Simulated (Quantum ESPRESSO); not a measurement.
# I (I4/mmm) in Quantum ESPRESSO: reference runs

Reference runs on I: the cell as given and a disturbed copy, and energy against volume gives the equilibrium volume and stiffness.

Everything below comes from runs of Quantum ESPRESSO 7.5. Logs are shortened: lines on timing, memory, paths and dates and some standing lists are left out, and cuts for length are marked.

## 1. The crystal as given

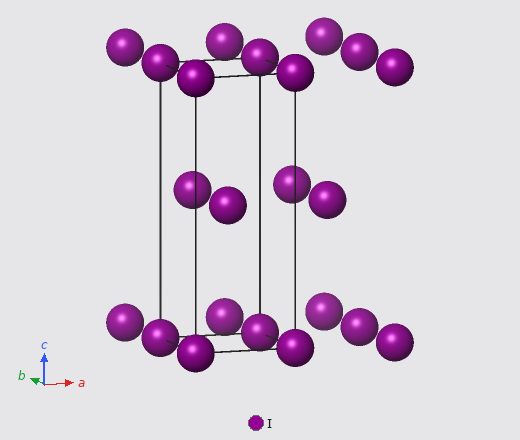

The structure, seen slightly off an axis (iodine purple).

## 2. Single point, PBE

The input, pw.in:

```
&CONTROL
  calculation = 'scf'
  prefix = 'pwscf'
  outdir = './tmp'
  pseudo_dir = './pseudo'
  tprnfor = .true.
  tstress = .true.
  disk_io = 'nowf'
/
&SYSTEM
  ibrav = 0
  nat = 1
  ntyp = 1
  ecutwfc = 55
  ecutrho = 440
  nbnd = 9
  occupations = 'smearing'
  smearing = 'fd'
  degauss = 0.00367493
/
&ELECTRONS
  conv_thr = 2d-10
  electron_maxstep = 120
  mixing_beta = 0.5
/
ATOMIC_SPECIES
I    126.9045 I.pbe-n-kjpaw_psl.0.2.UPF
CELL_PARAMETERS angstrom
  -1.6174560000    1.6174560000    4.2648080000
   1.6174560000   -1.6174560000    4.2648080000
   1.6174560000    1.6174560000   -4.2648080000
ATOMIC_POSITIONS crystal
I      0.0000000000    0.0000000000    0.0000000000
K_POINTS automatic
11 11 11 0 0 0
```

Potentials or basis: SSSP 1.3 efficiency PBE.

Started as:

```bash
$ OMP_NUM_THREADS=1 pw.x -in pw.in > pw.out
```

pw.out:

```text
This program is part of the open-source Quantum ESPRESSO suite
     for quantum simulation of materials; please cite
[... 9 lines left out ...]
     --------------------
     sticks:   dense  smooth     PW     G-vecs:    dense   smooth      PW
     Sum        2429    1215    395                46973    16595    3057

     Using Slab Decomposition

     bravais-lattice index     =            0
     lattice parameter (alat)  =       9.1454  a.u.
     unit-cell volume          =     301.1765 (a.u.)^3
     number of atoms/cell      =            1
     number of atomic types    =            1
     number of electrons       =         7.00
     number of Kohn-Sham states=            9
     kinetic-energy cutoff     =      55.0000  Ry
     charge density cutoff     =     440.0000  Ry
     scf convergence threshold =      2.0E-10
     mixing beta               =       0.5000
     number of iterations used =            8  plain     mixing
     Exchange-correlation= SLA  PW   PBX  PBC
                           (   1   4   3   4   0   0   0)

     celldm(1)=   9.145360  celldm(2)=   0.000000  celldm(3)=   0.000000
     celldm(4)=   0.000000  celldm(5)=   0.000000  celldm(6)=   0.000000

     crystal axes: (cart. coord. in units of alat)
               a(1) = (  -0.334219   0.334219   0.881247 )
               a(2) = (   0.334219  -0.334219   0.881247 )
               a(3) = (   0.334219   0.334219  -0.881247 )

     reciprocal axes: (cart. coord. in units 2 pi/alat)
               b(1) = ( -0.000000  1.496027  0.567378 )
               b(2) = (  1.496027 -0.000000  0.567378 )
               b(3) = (  1.496027  1.496027  0.000000 )

     PseudoPot. # 1 for I  read from file:
     I.pbe-n-kjpaw_psl.0.2.UPF
     Pseudo is Projector augmented-wave + core cor, Zval =  7.0
     Generated using "atomic" code by A. Dal Corso  v.5.0.99 svn rev. 10869
     Shape of augmentation charge: PSQ
     Using radial grid of 1247 points,  4 beta functions with:
                l(1) =   0
                l(2) =   0
                l(3) =   1
                l(4) =   1
     Q(r) pseudized with 0 coefficients

     atomic species   valence    mass     pseudopotential
     I                 7.00   126.90450     I ( 1.00)

     16 Sym. Ops., with inversion, found

   Cartesian axes

     site n.     atom                  positions (alat units)
         1        I      tau(   1) = (   0.0000000   0.0000000   0.0000000  )

     number of k points=   126  Fermi-Dirac smearing, width (Ry)=  0.0037

     Number of k-points >= 100: set verbosity='high' to print them.

     Dense  grid:    46973 G-vectors     FFT dimensions: (  64,  64,  64)

     Smooth grid:    16595 G-vectors     FFT dimensions: (  45,  45,  45)

     Initial potential from superposition of free atoms

     starting charge       6.9999, renormalised to       7.0000
     Starting wfcs are    4 randomized atomic wfcs +    5 random wfcs

     Self-consistent Calculation

     iteration #  1     ecut=    55.00 Ry     beta= 0.50
     Davidson diagonalization with overlap
     ethr =  1.00E-02,  avg # of iterations =  6.4

     Threshold (ethr) on eigenvalues was too large:
     Diagonalizing with lowered threshold

     Davidson diagonalization with overlap
     ethr =  9.17E-05,  avg # of iterations =  3.2

     total energy              =    -378.90596821 Ry
     estimated scf accuracy    <       0.00639538 Ry

     iteration #  2     ecut=    55.00 Ry     beta= 0.50
     Davidson diagonalization with overlap
     ethr =  9.14E-05,  avg # of iterations =  1.0

     total energy              =    -378.90605146 Ry
     estimated scf accuracy    <       0.00078606 Ry

     iteration #  3     ecut=    55.00 Ry     beta= 0.50
     Davidson diagonalization with overlap
     ethr =  1.12E-05,  avg # of iterations =  2.7

     total energy              =    -378.90614883 Ry
     estimated scf accuracy    <       0.00001743 Ry

     iteration #  4     ecut=    55.00 Ry     beta= 0.50
     Davidson diagonalization with overlap
     ethr =  2.49E-07,  avg # of iterations =  2.5

     total energy              =    -378.90615053 Ry
     estimated scf accuracy    <       0.00000055 Ry

     iteration #  5     ecut=    55.00 Ry     beta= 0.50
     Davidson diagonalization with overlap
     ethr =  7.83E-09,  avg # of iterations =  2.2

     total energy              =    -378.90615066 Ry
     estimated scf accuracy    <       0.00000001 Ry

     iteration #  6     ecut=    55.00 Ry     beta= 0.50
     Davidson diagonalization with overlap
     ethr =  1.48E-10,  avg # of iterations =  3.7

     total energy              =    -378.90615067 Ry
     estimated scf accuracy    <          3.3E-10 Ry

     iteration #  7     ecut=    55.00 Ry     beta= 0.50
     Davidson diagonalization with overlap
     ethr =  4.70E-12,  avg # of iterations =  2.3

     End of self-consistent calculation

     Number of k-points >= 100: set verbosity='high' to print the bands.

     the Fermi energy is     3.0404 ev

!    total energy              =    -378.90615067 Ry
     total all-electron energy =    -14232.903596 Ry
     estimated scf accuracy    <          1.8E-11 Ry
     smearing contrib. (-TS)   =      -0.00045532 Ry
     internal energy E=F+TS    =    -378.90569535 Ry

     The total energy is F=E-TS. E is the sum of the following terms:
     one-electron contribution =       0.47871035 Ry
     hartree contribution      =       3.01209397 Ry
     xc contribution           =     -41.66085890 Ry
     ewald contribution        =     -20.21244700 Ry
     one-center paw contrib.   =    -320.52319377 Ry

     convergence has been achieved in   7 iterations

     Forces acting on atoms (cartesian axes, Ry/au):

     atom    1 type  1   force =     0.00000000    0.00000000    0.00000000

     Total force =     0.000000     Total SCF correction =     0.000000

     Computing stress (Cartesian axis) and pressure

          total   stress  (Ry/bohr**3)                   (kbar)     P=       -0.09
  -0.00000527  -0.00000000  -0.00000000           -0.77       -0.00       -0.00
   0.00000000  -0.00000527  -0.00000000            0.00       -0.77       -0.00
  -0.00000000  -0.00000000   0.00000869           -0.00       -0.00        1.28

=------------------------------------------------------------------------------=
   JOB DONE.
=------------------------------------------------------------------------------=
```

Wall time 57 s (1 thread of Arm Neoverse V1, shared host); peak memory 0.12 GiB.

Results:

* Free energy: -5155.2808 eV
* Pressure: 0.0 GPa
* Band gap on the k mesh: none (metal or under the smearing width)

Stress tensor (GPa, compression positive):
```
-0.08  0.00  0.00
 0.00 -0.08  0.00
 0.00  0.00  0.13
```

Levels at points of the mesh, in eV from the Fermi level:
| k point | band 1 | band 2 | band 3 | band 4 | band 5 | band 6 | band 7 | band 8 |
| --- | --- | --- | --- | --- | --- | --- | --- | --- |
| (0.00, 0.00, 0.00) | -13.80 | -2.33 | 0.80 | 0.80 | 4.16 | 7.22 | 7.94 | 12.66 |

Caveat: an odd number of electrons without spin polarisation forces a metal; a magnetic or distorted state may lie lower. Spin-orbit coupling is left out, which matters for the levels of I.

## 3. Single point, PBE (cell strained at random at fixed volume)

Edit pw.in of step 2 so:

```diff
@@ -28,7 +28,7 @@
 CELL_PARAMETERS angstrom
-  -1.6174560000    1.6174560000    4.2648080000
-   1.6174560000   -1.6174560000    4.2648080000
-   1.6174560000    1.6174560000   -4.2648080000
+  -1.5899450000    1.6320630000    4.2366870000
+   1.6842080000   -1.6402030000    4.2755240000
+   1.5553370000    1.6055950000   -4.2397740000
 ATOMIC_POSITIONS crystal
-I      0.0000000000    0.0000000000    0.0000000000
+I      0.0027500000    0.0116350000    0.0153920000
 K_POINTS automatic
```

Potentials or basis: SSSP 1.3 efficiency PBE.

Started as:

```bash
$ OMP_NUM_THREADS=1 pw.x -in pw.in > pw.out
```

pw.out:

```text
This program is part of the open-source Quantum ESPRESSO suite
     for quantum simulation of materials; please cite
[... 6 lines left out ...]
     --------------------
     sticks:   dense  smooth     PW     G-vecs:    dense   smooth      PW
     Sum        2463    1231    433                46959    16643    3475

     Using Slab Decomposition

     bravais-lattice index     =            0
     lattice parameter (alat)  =       9.0906  a.u.
     unit-cell volume          =     301.1764 (a.u.)^3
     number of atoms/cell      =            1
     number of atomic types    =            1
     number of electrons       =         7.00
     number of Kohn-Sham states=            9
     kinetic-energy cutoff     =      55.0000  Ry
     charge density cutoff     =     440.0000  Ry
     scf convergence threshold =      2.0E-10
     mixing beta               =       0.5000
     number of iterations used =            8  plain     mixing
     Exchange-correlation= SLA  PW   PBX  PBC
                           (   1   4   3   4   0   0   0)

     celldm(1)=   9.090559  celldm(2)=   0.000000  celldm(3)=   0.000000
     celldm(4)=   0.000000  celldm(5)=   0.000000  celldm(6)=   0.000000

     crystal axes: (cart. coord. in units of alat)
               a(1) = (  -0.330514   0.339270   0.880713 )
               a(2) = (   0.350110  -0.340962   0.888787 )
               a(3) = (   0.323320   0.333768  -0.881355 )

     reciprocal axes: (cart. coord. in units 2 pi/alat)
               b(1) = (  0.009629  1.486444  0.566446 )
               b(2) = (  1.479054  0.016333  0.548768 )
               b(3) = (  1.501148  1.501833 -0.015187 )

     PseudoPot. # 1 for I  read from file:
     I.pbe-n-kjpaw_psl.0.2.UPF
     Pseudo is Projector augmented-wave + core cor, Zval =  7.0
     Generated using "atomic" code by A. Dal Corso  v.5.0.99 svn rev. 10869
     Shape of augmentation charge: PSQ
     Using radial grid of 1247 points,  4 beta functions with:
                l(1) =   0
                l(2) =   0
                l(3) =   1
                l(4) =   1
     Q(r) pseudized with 0 coefficients

     atomic species   valence    mass     pseudopotential
     I                 7.00   126.90450     I ( 1.00)

     No symmetry found

   Cartesian axes

     site n.     atom                  positions (alat units)
         1        I      tau(   1) = (   0.0081412   0.0021033  -0.0008028  )

     number of k points=   666  Fermi-Dirac smearing, width (Ry)=  0.0037

     Number of k-points >= 100: set verbosity='high' to print them.

     Dense  grid:    46959 G-vectors     FFT dimensions: (  64,  64,  64)

     Smooth grid:    16643 G-vectors     FFT dimensions: (  45,  45,  45)

     Initial potential from superposition of free atoms

     starting charge       6.9999, renormalised to       7.0000
     Starting wfcs are    4 randomized atomic wfcs +    5 random wfcs

     Self-consistent Calculation

     iteration #  1     ecut=    55.00 Ry     beta= 0.50
     Davidson diagonalization with overlap
     ethr =  1.00E-02,  avg # of iterations =  6.4

     Threshold (ethr) on eigenvalues was too large:
     Diagonalizing with lowered threshold

     Davidson diagonalization with overlap
     ethr =  9.23E-05,  avg # of iterations =  3.2

     total energy              =    -378.90595373 Ry
     estimated scf accuracy    <       0.00643890 Ry
[... 36 lines left out ...]
     iteration #  7     ecut=    55.00 Ry     beta= 0.50
     Davidson diagonalization with overlap
     ethr =  4.77E-12,  avg # of iterations =  2.3

     End of self-consistent calculation

     Number of k-points >= 100: set verbosity='high' to print the bands.

     the Fermi energy is     3.0271 ev

!    total energy              =    -378.90613664 Ry
     total all-electron energy =    -14232.903582 Ry
     estimated scf accuracy    <          1.9E-11 Ry
     smearing contrib. (-TS)   =      -0.00044571 Ry
     internal energy E=F+TS    =    -378.90569093 Ry

     The total energy is F=E-TS. E is the sum of the following terms:
     one-electron contribution =       0.50704480 Ry
     hartree contribution      =       2.99770400 Ry
     xc contribution           =     -41.65965614 Ry
     ewald contribution        =     -20.22763355 Ry
     one-center paw contrib.   =    -320.52315004 Ry

     convergence has been achieved in   7 iterations

     Forces acting on atoms (cartesian axes, Ry/au):

     atom    1 type  1   force =     0.00000000    0.00000000    0.00000000

     Total force =     0.000000     Total SCF correction =     0.000000

     Computing stress (Cartesian axis) and pressure

          total   stress  (Ry/bohr**3)                   (kbar)     P=       -0.86
  -0.00000925  -0.00000100  -0.00000204           -1.36       -0.15       -0.30
  -0.00000100  -0.00001789   0.00000006           -0.15       -2.63        0.01
  -0.00000204   0.00000006   0.00000959           -0.30        0.01        1.41

=------------------------------------------------------------------------------=
   JOB DONE.
=------------------------------------------------------------------------------=
```

Run time: 4.9 min. Hardware: 1 thread of Arm Neoverse V1, shared host; peak memory 0.27 GiB.

Results:

```yaml
Free_energy: -5155.2806 eV
Pressure: -0.1 GPa
Band_gap_on_the_k_mesh: none (metal or under the smearing width)
```

Caveat: an odd number of electrons without spin polarisation forces a metal; a magnetic or distorted state may lie lower. Spin-orbit coupling is left out, which matters for the levels of I.

## 4. Single point, PBE, 41.95 Å³/atom

Edit pw.in of step 3 so:

```diff
@@ -28,7 +28,7 @@
 CELL_PARAMETERS angstrom
-  -1.5899450000    1.6320630000    4.2366870000
-   1.6842080000   -1.6402030000    4.2755240000
-   1.5553370000    1.6055950000   -4.2397740000
+  -1.5844374291    1.5844374291    4.1777466731
+   1.5844374291   -1.5844374291    4.1777466731
+   1.5844374291    1.5844374291   -4.1777466731
 ATOMIC_POSITIONS crystal
-I      0.0027500000    0.0116350000    0.0153920000
+I      0.0000000000    0.0000000000    0.0000000000
 K_POINTS automatic
```

Started as:

```bash
$ OMP_NUM_THREADS=1 pw.x -in pw.in > pw.out
```

It took 56 s on 1 thread of Arm Neoverse V1, shared host; peak memory 0.11 GiB.

Results (log left out):

| Item | Value |
| --- | --- |
| Free energy | -5155.2677 eV |
| Pressure | 1.6 GPa |
| Band gap on the k mesh | none (metal or under the smearing width) |

Caveat: an odd number of electrons without spin polarisation forces a metal; a magnetic or distorted state may lie lower.

(Part 1 of 2 ends here.)
